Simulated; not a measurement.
Take the following structure.

```yaml
crystal:
  lattice:
    - [3.33398, 0.00000, 0.00000]
    - [0.00000, 3.60430, 0.00000]
    - [0.00000, 0.00000, 5.26397]
  atoms:
    - { symbol: Hf, position: [0.50000, 0.50000, 0.25000] }
    - { symbol: Hf, position: [0.00000, 0.00000, 0.75000] }
    - { symbol: O, position: [0.00000, 0.50000, 0.44325] }
    - { symbol: O, position: [0.50000, 0.00000, 0.55675] }
    - { symbol: O, position: [0.50000, 0.00000, 0.05675] }
    - { symbol: O, position: [0.00000, 0.50000, 0.94325] }
```

### Before looking at a picture, describe the arrangement of atoms.

The compound is HfO2. The structure has Pmmn (No. 59) symmetry and a primitive orthorhombic lattice. Content of the cell: 2 Hf, 4 O (Z = 2). The coordination shell of Hf holds eight O in a distorted cubic arrangement at 1.95 to 2.42 Å. Each O atom is coordinated by four Hf in a distorted tetrahedral arrangement at 1.95 to 2.42 Å. Some metal-metal contacts may not be counted. The bonds build a three-dimensional framework.

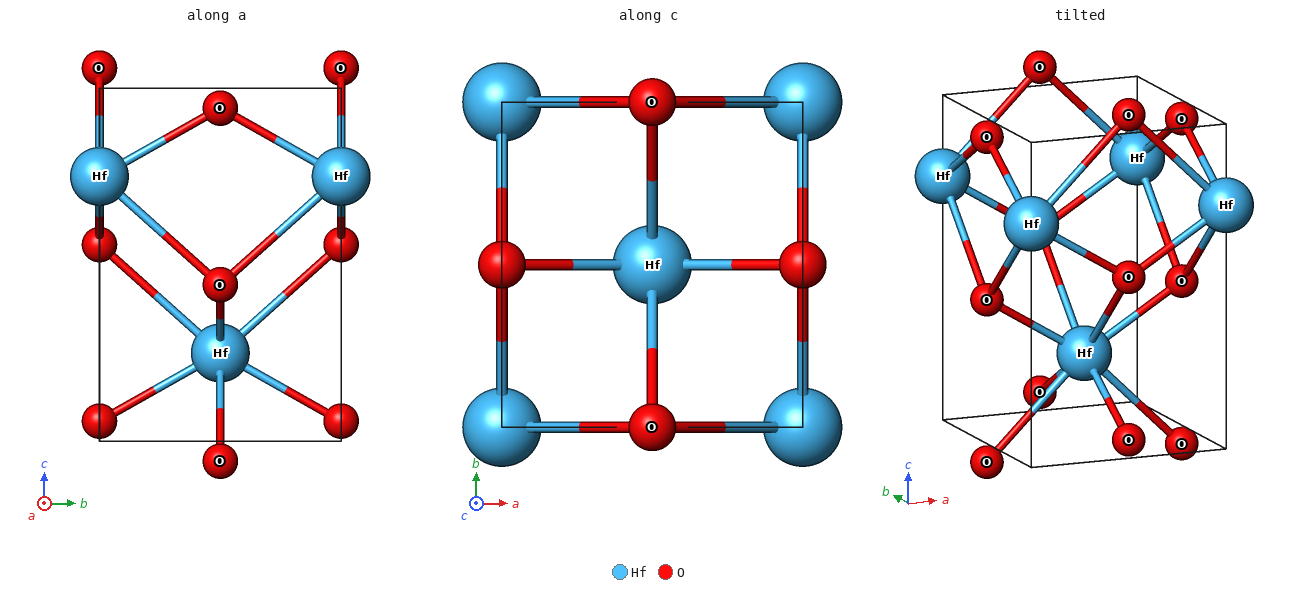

Shown here is a ball-and-stick view of the crystal, taken along the a axis, along the c axis and slightly off an axis. The box is the conventional unit cell; atoms on or close to its faces, edges and corners are drawn wherever they repeat. Colours: hafnium blue, oxygen red.

The structure comes from a structure listed in the Materials Project. The cell was then strained or its atoms displaced on purpose. It went into a calculation with the program.

At this level of theory the cell isn't at rest (compressed, at 25 GPa and forces up to 2.1 eV/Å), so its distances can differ from those at equilibrium, the more so the softer the solid.

Timing: the PBE single point behind this (6 atoms in its input) took 6.1 s (wall time) on one thread of Arm Neoverse V2, with a peak memory of 0.38 GiB. Launch command: `dft run input.yaml --threads 1 --pin off --max-ram 2560MiB --backend cpu --events-out ev --progress --plain --runs-dir out`. The host was shared with other jobs. The program was a development build.
